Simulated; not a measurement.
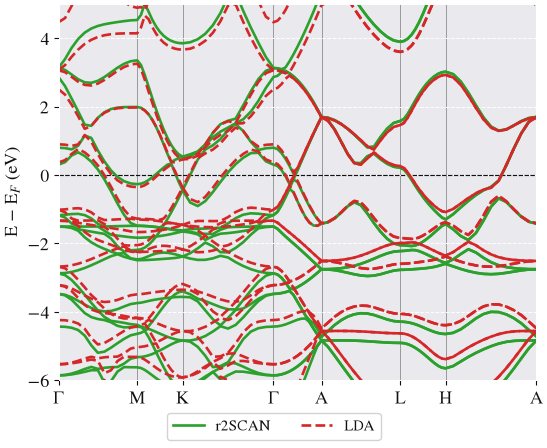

Band structures of NiAs-type RhTe, space group P6_3/mmc (No. 194), 4 atoms in the cell (a = 3.990 Å, c = 5.660 Å (hexagonal axes)), by two methods on the same cell. Each is counted from its own Fermi level.

Question: What changes from one method to the other?

Answer: Both give a metal. Levels within 1 eV of the Fermi level differ by 0.07 eV on average and by 0.14 eV at most (between Γ and M). Filled levels 1 to 5 eV under it lie 0.21 eV higher on average in LDA than in r2SCAN.

Settings. r2SCAN: all-electron LAPW, no spin polarisation, no spin-orbit coupling, 8×8×5 k mesh, Fermi-Dirac smearing of 0.05 eV. LDA: all-electron LAPW, no spin polarisation, no spin-orbit coupling, 8×8×5 k mesh, Fermi-Dirac smearing of 0.05 eV.

Spin-orbit coupling is left out, which matters for Te.

Wall time of the runs with 4 atoms in the input: LDA band structure, 39 s; r2SCAN band structure, 44 s. They ran on 2 threads of Arm Neoverse V1. The times give a sense of scale, and aren't a controlled comparison. The hosts were shared with other jobs. The program was a development build.
